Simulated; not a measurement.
## Two runs on SnO2

System: SnO2 (Pm, 6 atoms in the cell).
Method of run 1: DFT, LDA, plane waves, PAW, no spin polarisation.

The structure derives from an entry of the Crystallography Open Database. Text and figures count atoms from 1; the logs count them from 0 in places.

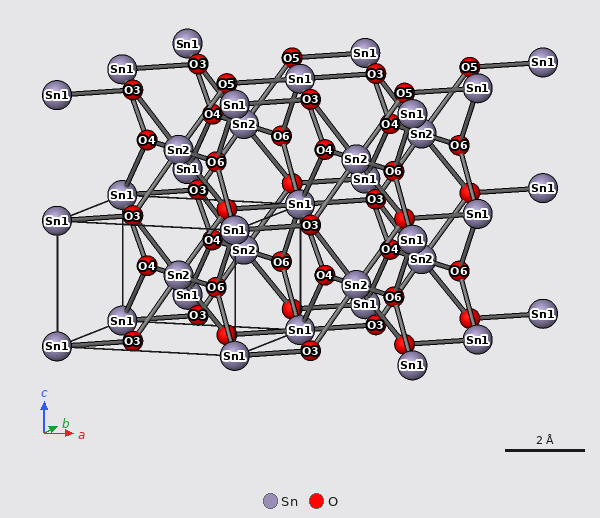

The structure (ball-and-stick view of the cell of the calculation, repeated 2 × 2 × 2, seen slightly off an axis; atoms are numbered from 1 in the order of the input). An atom can appear more than once, as a periodic image. Near neighbours in the periodic cell (some may lie outside the picture): Sn has 6 O at 1.89 to 2.29 Å; O has 3 Sn at 1.89 to 2.29 Å.

**Input, run 1**
```yaml
crystal:
  lattice:
    - [4.8277049961, 0.0, 0.0]
    - [0.0, 4.8277049961, 0.0]
    - [0.0, 0.0, 3.2379909406]
  atoms:
    - { symbol: Sn, position: [-0.0042639639, 0.0034098311, 0.0] }
    - { symbol: Sn, position: [0.4972786656, 0.5009226164, 0.5] }
    - { symbol: O, position: [0.3066050863, 0.3194601413, 0.0] }
    - { symbol: O, position: [0.2193098075, 0.7776770003, 0.5] }
    - { symbol: O, position: [0.6933949137, 0.7062499687, 0.0] }
    - { symbol: O, position: [0.8325199801, 0.1644668277, 0.5] }
kpoints:
  mp_grid: { grid: [6, 6, 8] }
hamiltonian:
  xc: lda
scf:
  occupations: { method: gaussian, width: 0.05 }
output:
  forces: true
  eigenvalues: true
  stress: true
```

Launched with:
```bash
dft run input.yaml --threads 2 --pin off --max-ram 5120MiB --backend cpu --events-out ev --progress --plain --runs-dir out
```

Hardware: 2 threads of AMD EPYC (Zen 3), 189 GiB of memory available, shared host.

**Output, shortened to warnings, some set-up lines, iterations and results (run 1)**
```
Basis set: ecut = 420 eV, 1495 PW (Γ)
Symmetry: 2 space group operations
k-points: 100 of 288 (time reversal used)
Initial density: superposition of atomic densities (neutral atoms: chi_scale 0, normalization atom), corrected by the library's trained network
[...]
SCF iter   1: F=—  HF=-13979.564446 eV  |F-HF|=—  |Δ(HF+E_count)|=         —  Δρ=1.89e-2  dr2=2.30e-1  ethr=1.77e-3  ⟨swp⟩=6.1  Hψ=14389  notcnv=0  defer=4
SCF iter   2: F=—  HF=-13979.499919 eV  |F-HF|=—  |Δ(HF+E_count)|=   6.45e-2  Δρ=4.91e-3  dr2=6.99e-3  ethr=4.42e-4  ⟨swp⟩=2.2  Hψ=5375  notcnv=0  defer=175
SCF iter   3: F=—  HF=-13979.497640 eV  |F-HF|=—  |Δ(HF+E_count)|=   2.28e-3  Δρ=2.16e-3  dr2=1.89e-3  ethr=1.34e-5  ⟨swp⟩=2.1  Hψ=5644  notcnv=0  defer=75
SCF iter   4: F=—  HF=-13979.497041 eV  |F-HF|=—  |Δ(HF+E_count)|=   5.99e-4  Δρ=5.37e-4  dr2=1.82e-4  ethr=3.63e-6  ⟨swp⟩=2.0  Hψ=5601  notcnv=0  defer=75
SCF iter   5: F=—  HF=-13979.497027 eV  |F-HF|=—  |Δ(HF+E_count)|=   1.32e-5  Δρ=3.44e-4  dr2=7.43e-5  ethr=3.51e-7  ⟨swp⟩=2.0  Hψ=4371  notcnv=0  defer=75
SCF iter   6: F=—  HF=-13979.497017 eV  |F-HF|=—  |Δ(HF+E_count)|=   1.05e-5  Δρ=6.82e-5  dr2=3.03e-6  ethr=1.43e-7  ⟨swp⟩=2.0  Hψ=4020  notcnv=0  defer=75
SCF iter   7: F=—  HF=-13979.497018 eV  |F-HF|=—  |Δ(HF+E_count)|=   8.29e-7  Δρ=4.49e-5  dr2=1.26e-6  ethr=5.82e-9  ⟨swp⟩=2.0  Hψ=4344  notcnv=0  defer=75
SCF iter   8: F=-13979.497017 eV  HF=-13979.497018 eV  |F-HF|=2.32e-8  |Δ(HF+E_count)|=   2.64e-7  Δρ=9.90e-6  dr2=5.14e-8  ethr=1.92e-10  ⟨swp⟩=7.8  Hψ=15102  notcnv=0
SCF 1 converged in 8 iterations: F = -13979.497017 eV  dr2 = 5.14e-8
SCF converged after 8 iterations
Free energy (F): -13979.497017 eV
Harris-Foulkes:  -13979.497018 eV  (|F-HF|=2.32e-8)
Internal energy: -13979.497017 eV  (E = F + TS)
E sigma→0 (E₀):  -13979.497017 eV
Fermi energy:    8.683663 eV
--- Per-component energies (eV) ---
  E_band       = -172.194422
  E_kinetic    = 1076.308495
  E_local      = -3013.385655  (includes V_loc(G=0)·N_el)
  E_nonlocal   = 150.563082
  E_hartree    = 1534.569900
  E_xc         = -1040.593672
  E_vxc        = -562.519176  (∫ρ·V_xc dr)
  E_paw        = -8600.936795  (= ΣΔE_a)
  E_vpaw       = -892.321574  (= ΣTr[D̂ρ^β])
  E_aug_tail   = 0.009979  (compensation charges beyond the density's cutoff)
  E_ewald      = -4087.269833
  E_core_change = 1.237482  (= ΣΔE_core)
  E_smearing   = -0.000000  (= −TS)
  E_closure    = -0.000000  (closes the sum)
  Σ components = -13979.497017   (vs F -13979.497017, Δ=0.00e0)
--- Forces (eV/Å), atoms counted from 1 ---
  atom   1  Sn     2.48835195    -2.02388208     0.00000000
  atom   2  Sn     1.97609606    -0.91330528     0.00000000
  atom   3  O      0.04926575    -1.03463702     0.00000000
  atom   4  O     -2.81932024     3.02234747     0.00000000
  atom   5  O     -0.01723335    -1.01519617     0.00000000
  atom   6  O     -1.67714308     1.96465546     0.00000000
  max |Σ_I F_I| component: 1.76e-5 eV/Å
--- Stress (GPa, compression-positive) ---
       -4.859200      -4.290116       0.000000
       -4.290116      -4.902856       0.000000
        0.000000       0.000000      -5.355843
  P = ⅓ Tr σ = -5.0393 GPa (-50.393 kbar)
```

The input of run 2 differs as follows (lines with − go, lines with + come):
```diff
+basis:
+  ecutwfc: 420
-  xc: lda
+  xc: pbe
```

How does run 2 compare with run 1?

The total energies belong to different methods, so their difference says nothing on which is more stable or more accurate. The gap on the mesh goes from 0.52 to 0.66 eV. The pressure goes from −5.04 to 5.76 GPa. The largest force goes from 4.133 to 4.353 eV/Å. The functional changes from LDA to PBE. The SCF takes 7 iterations against 8.

**Output, shortened to warnings, some set-up lines, iterations and results (run 2)**
```
Basis set: ecut = 420 eV, 1495 PW (Γ), exchange–correlation on 72×72×48 points (8 copies of the dense FFT grid, shifted against one another)
Symmetry: 2 space group operations
k-points: 100 of 288 (time reversal used)
Initial density: superposition of atomic densities (neutral atoms: chi_scale 0, normalization atom), corrected by the library's trained network
[...]
SCF iter   1: F=—  HF=-14317.186434 eV  |F-HF|=—  |Δ(HF+E_count)|=         —  Δρ=1.58e-3  dr2=8.67e-4  ethr=1.77e-3  ⟨swp⟩=6.1  Hψ=14312  notcnv=0  defer=3
SCF iter   2: F=—  HF=-14317.188791 eV  |F-HF|=—  |Δ(HF+E_count)|=   2.36e-3  Δρ=7.86e-4  dr2=1.90e-4  ethr=1.67e-6  ⟨swp⟩=2.1  Hψ=6538  notcnv=0  defer=17
SCF iter   3: F=—  HF=-14317.189054 eV  |F-HF|=—  |Δ(HF+E_count)|=   2.63e-4  Δρ=3.74e-4  dr2=5.72e-5  ethr=3.65e-7  ⟨swp⟩=2.2  Hψ=4130  notcnv=0
SCF iter   4: F=—  HF=-14317.189092 eV  |F-HF|=—  |Δ(HF+E_count)|=   3.80e-5  Δρ=7.99e-5  dr2=4.69e-6  ethr=1.10e-7  ⟨swp⟩=2.0  Hψ=4224  notcnv=0
SCF iter   5: F=—  HF=-14317.189094 eV  |F-HF|=—  |Δ(HF+E_count)|=   1.14e-6  Δρ=5.01e-5  dr2=1.44e-6  ethr=9.02e-9  ⟨swp⟩=2.2  Hψ=4766  notcnv=0
SCF iter   6: F=—  HF=-14317.189094 eV  |F-HF|=—  |Δ(HF+E_count)|=   2.04e-7  Δρ=1.48e-5  dr2=1.19e-7  ethr=2.76e-9  ⟨swp⟩=2.0  Hψ=4270  notcnv=0
SCF iter   7: F=-14317.189094 eV  HF=-14317.189094 eV  |F-HF|=3.06e-9  |Δ(HF+E_count)|=   1.22e-7  Δρ=7.40e-6  dr2=3.22e-8  ethr=1.92e-10  ⟨swp⟩=7.8  Hψ=12656  notcnv=0
SCF 1 converged in 7 iterations: F = -14317.189094 eV  dr2 = 3.22e-8
SCF converged after 7 iterations
Free energy (F): -14317.189094 eV
Harris-Foulkes:  -14317.189094 eV  (|F-HF|=3.06e-9)
Internal energy: -14317.189094 eV  (E = F + TS)
E sigma→0 (E₀):  -14317.189094 eV
Fermi energy:    9.128306 eV
--- Per-component energies (eV) ---
  E_band       = -155.297079
  E_kinetic    = 1080.572043
  E_local      = -3006.517701  (includes V_loc(G=0)·N_el)
  E_nonlocal   = 134.477244
  E_hartree    = 1544.106035
  E_xc         = -1053.808167
  E_vxc        = -562.372421  (∫ρ·V_xc dr)
  E_paw        = -8928.758530  (= ΣΔE_a)
  E_vpaw       = -889.682402  (= ΣTr[D̂ρ^β])
  E_aug_tail   = 0.009815  (compensation charges beyond the density's cutoff)
  E_ewald      = -4087.269833
  E_smearing   = -0.000000  (= −TS)
  E_closure    = 0.000000  (closes the sum)
  Σ components = -14317.189094   (vs F -14317.189094, Δ=0.00e0)
--- Forces (eV/Å), atoms counted from 1 ---
  atom   1  Sn     2.67905238    -2.11234488     0.00000000
  atom   2  Sn     2.23313092    -1.10222807     0.00000000
  atom   3  O     -0.05244359    -1.19066796     0.00000000
  atom   4  O     -2.96935173     3.18358157     0.00000000
  atom   5  O      0.03942572    -1.00971471     0.00000000
  atom   6  O     -1.92979877     2.23137296     0.00000000
  max |Σ_I F_I| component: 1.49e-5 eV/Å
--- Stress (GPa, compression-positive) ---
        5.313296      -4.302415       0.000000
       -4.302415       5.266079       0.000000
        0.000000       0.000000       6.698832
  P = ⅓ Tr σ = 5.7594 GPa (57.594 kbar)
```

**The two runs side by side**

| quantity | run 1 | run 2 |
| --- | --- | --- |
| outcome | converged | converged |
| free energy per atom (eV) | −2329.9162 | −2386.1982 |
| gap on the mesh (eV) | 0.52 | 0.66 |
| pressure (GPa) | −5.04 | 5.76 |
| largest force (eV/Å) | 4.133 | 4.353 |
| SCF iterations | 8 | 7 |
| irreducible k-points | 100 | 100 |
| plane waves at Γ | 1495 | 1495 |
| wall time (shared host) | 30 s | 22 s |

For run 1: The cell is under a tension of 5.0 GPa at this level, so it is not at its volume of zero pressure. For run 2: The cell is under a pressure of 5.8 GPa at this level, so it is not at its volume of zero pressure.
